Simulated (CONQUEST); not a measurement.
# Run report: HfO$_{2}$, density-of-states run

System: HfO$_{2}$ (6 atoms in the cell).
Method: Kohn-Sham DFT of a periodic cell, PBE, PseudoDojo NC PBE, no spin polarisation (CONQUEST 1.3).

The structure derives from a Materials Project entry.

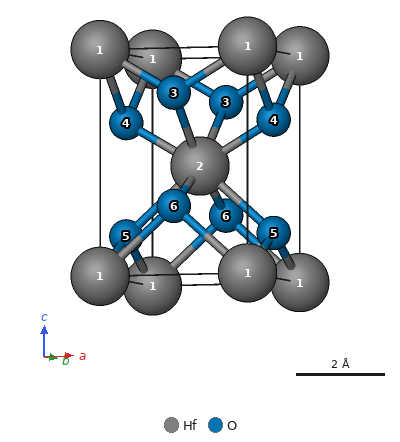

**Figure 1.** The input geometry (ball-and-stick view of the cell of the calculation, seen at an oblique angle; atoms are numbered from 1 in the order of the input).

**Input file**
```
IO.Title HfO2
IO.Coordinates coords.dat
IO.FractionalAtomicCoords T
IO.Iprint 2
IO.Iprint_init 1
General.NumberOfSpecies 2
General.PseudopotentialType hamann
AtomMove.TypeOfRun static
AtomMove.FullStress T
Grid.GridCutoff 100
DM.SolutionMethod diagon
Diag.MPMesh T
Diag.GammaCentred T
Diag.MPMeshX 5
Diag.MPMeshY 5
Diag.MPMeshZ 4
Diag.kT 0.00183747
minE.SCTolerance 1e-6
SC.MaxIters 100
IO.AtomChargeOutput T
IO.writeDOS T
IO.write_proj_DOS T
%block ChemicalSpeciesLabel
1 178.490 Hf
2 16.000 O
%endblock
```

Hardware: 1 thread of Intel Xeon @ 2.50GHz (Skylake/Cascade Lake), 16 GiB of memory available, shared host.

Launch command:
```bash
Conquest, then PostProcessCQ with the Process lines added to Conquest_input
```

**Output**
```
Simulation cell dimensions:     6.7237 a0 x     6.7237 a0 x     9.7734 a0

      Atomic coordinates (a0)
         Atom         X         Y         Z  Species
            1    0.0000    0.0000    0.0000        1
            2    3.3618    3.3618    4.8867        1
            3    3.3618    0.0000    7.8460        2
            4    0.0000    3.3618    6.8141        2
            5    0.0000    3.3618    1.9274        2
            6    3.3618    0.0000    2.9593        2

         Monkhorst-Pack mesh:   5 x   5 x   4 gamma-centred
        This calculation includes non-local pseudopotentials,
         with a maximum core radius of      8.28664387

    Job title: HfO2
    Job to be run: static calculation

    Ground state search:
      Support functions represented with PAO basis
      1:1 PAO to SF mapping
      Non-spin-polarised electrons
      Solving for the K matrix using diagonalisation
      Using Fermi-Dirac smearing

    Integration grid size:     32 x   32 x   48

    Integration grid spacing:  0.210 a0 x 0.210 a0 x 0.204 a0

    Number of species:  2
    --------------------------------------------------------
    |   #  mass (au)  Charge (e)  SF Rad (a0)  NSF  Label  |
    --------------------------------------------------------
    |   1    178.490      12.000        8.615   19  Hf     |
    |   2     16.000       6.000        5.253   13  O      |
    --------------------------------------------------------
          SCF tolerance:                 0.00000100
          SCF iterations:               100

    The functional used will be GGA PBE96

           radial cut-off to be used is taken to be max PAO cut-off radius for this species:    8.286644

           greatest ang. mom. for making density from PAOs:  2

           radial cut-off to be used is taken to be max PAO cut-off radius for this species:    4.914330

           greatest ang. mom. for making density from PAOs:  2
    Minimum blocs/proc is      768. Maximum blocs/proc is      768
    set_atom_dens: In set_atomic_density, electrons :      48.000000000000
 matrix_size & matrix_size_padH =           90          90

    Screened ion int: energy:    -126.583198791012 Ha

    new_SC_potl: Starting.  Tolerance:  0.10000E-05

    PulayMixSC: Starting Pulay mixing, A_up =  0.500 A_dn =  0.500
    PulayMixSC: Spin non-polarised calculation.
          Harris-Foulkes Energy            :      -179.603957721591087 Ha
          (TS=0 as O(N) or entropic contribution is negligible)
          DFT Total Energy                 :      -178.874157461361051 Ha
          Total number of electrons        :        48.000000000000576
    PulayMixSC: Pulay iteration     1 residual:              0.86288E-02
          Harris-Foulkes Energy            :      -179.400698344969470 Ha
          (TS=0 as O(N) or entropic contribution is negligible)
          DFT Total Energy                 :      -179.201607542811473 Ha
          Total number of electrons        :        47.999990130580898
    PulayMixSC: Pulay iteration     2 residual:              0.56353E-02
          Harris-Foulkes Energy            :      -179.341746956646659 Ha
          (TS=0 as O(N) or entropic contribution is negligible)
          DFT Total Energy                 :      -179.341132370177405 Ha
          Total number of electrons        :        47.999987959871369
    PulayMixSC: Pulay iteration     3 residual:              0.10509E-02
          Harris-Foulkes Energy            :      -179.342702818167709 Ha
          (TS=0 as O(N) or entropic contribution is negligible)
          DFT Total Energy                 :      -179.338666989244331 Ha
          Total number of electrons        :        47.999981374868916
    PulayMixSC: Pulay iteration     4 residual:              0.59450E-03
          Harris-Foulkes Energy            :      -179.341402921673136 Ha
          (TS=0 as O(N) or entropic contribution is negligible)
          DFT Total Energy                 :      -179.341332899969018 Ha
          Total number of electrons        :        47.999982212609616
    PulayMixSC: Pulay iteration     5 residual:              0.72266E-04
          Harris-Foulkes Energy            :      -179.341374001899055 Ha
          (TS=0 as O(N) or entropic contribution is negligible)
          DFT Total Energy                 :      -179.341373945143232 Ha
          Total number of electrons        :        47.999982260640344
    PulayMixSC: Pulay iteration     6 residual:              0.51853E-05
          Harris-Foulkes Energy            :      -179.341374042230370 Ha
          (TS=0 as O(N) or entropic contribution is negligible)
          DFT Total Energy                 :      -179.341373895999766 Ha
          Total number of electrons        :        47.999982198015815
    PulayMixSC: Pulay iteration     7 residual:              0.38166E-05
          Harris-Foulkes Energy            :      -179.341373993368734 Ha
          (TS=0 as O(N) or entropic contribution is negligible)
          DFT Total Energy                 :      -179.341373993417960 Ha
          Total number of electrons        :        47.999982191235333
    PulayMixSC: Pulay iteration     8 residual:              0.13076E-06
    PulayMixSC: Reached SCF tolerance of  0.13076E-06 after      8 iterations
      | Number of electrons      =        47.999982
      |* band energy as 2Tr[K.H] =       -43.181498991077625 Ha
      |  screened ion-ion energy =      -126.583198791011782 Ha
      |  Ha correction           =        -1.361076828155083 Ha
      |  XC correction           =        -8.215596255278200 Ha
      |* Harris-Foulkes energy   =      -179.341373993368734 Ha
      |* DFT total energy        =      -179.341373993417960 Ha
      |  estimated accuracy      =         0.000000000049226 Ha
    get_E_and_F: Change in energy during last step of electronic optimisation:  0.48862E-07

    BIBLIOGRAPHY: Please consider citing the following references in the conquest.bib file

    CONQUEST:         Bowler2002pt, Miyazaki2004, Nakata2020
    Basis:            Bowler2019
    DM:               Bowler:2006xr
    Pseudopotentials: Hamann2013, Bowler2019
    XC functional:    Perdew1996
```

**File coords.dat**
```
    6.7236820798     0.0000000000     0.0000000000
    0.0000000000     6.7236820798     0.0000000000
    0.0000000000     0.0000000000     9.7734012415
6
  0.0000000000   0.0000000000   0.0000000000 1 T T T
  0.5000000000   0.5000000000   0.5000000000 1 T T T
  0.5000000000   0.0000000000   0.8027921200 2 T T T
  0.0000000000   0.5000000000   0.6972078800 2 T T T
  0.0000000000   0.5000000000   0.1972078800 2 T T T
  0.5000000000   0.0000000000   0.3027921200 2 T T T
```

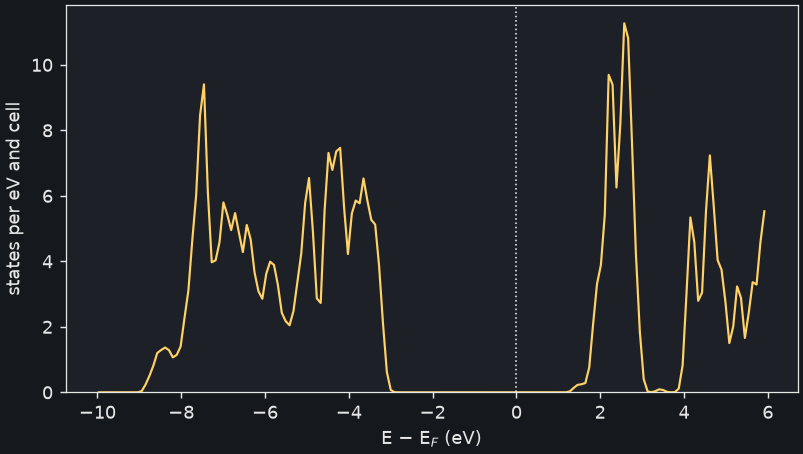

**Figure 2.** Density of states from the levels on the mesh of the run, whose fine structure reflects that mesh, with energies from the Fermi level of the run. At the top of the window the curve may fall because the computed bands end.

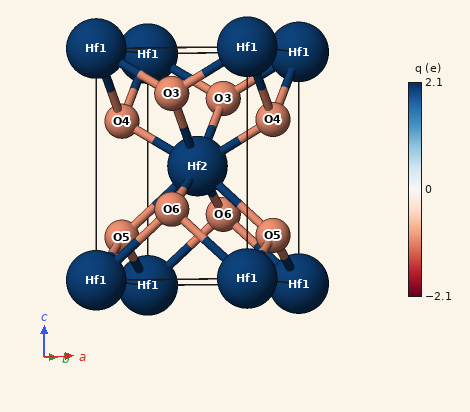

**Figure 3.** Mulliken charges, as the colour of each atom (ball-and-stick view of the cell of the calculation, seen at an oblique angle; atoms are numbered from 1 in the order of the input). By element: Hf +1.96 and O −0.98 e.

**Results in brief**

```tsv
quantity	value
outcome	converged
space group (tolerance 0.01 Å)	P4₂/nmc (137)
electrons treated	48
free energy	−4880.1274 eV
Fermi energy of the self-consistent step	−4.986 eV
gap on the k-point mesh	4.58 eV
wall time	2.3 min
peak memory	0.55 GiB
```

**Notes**

Spin–orbit coupling is left out, which matters for Hf.
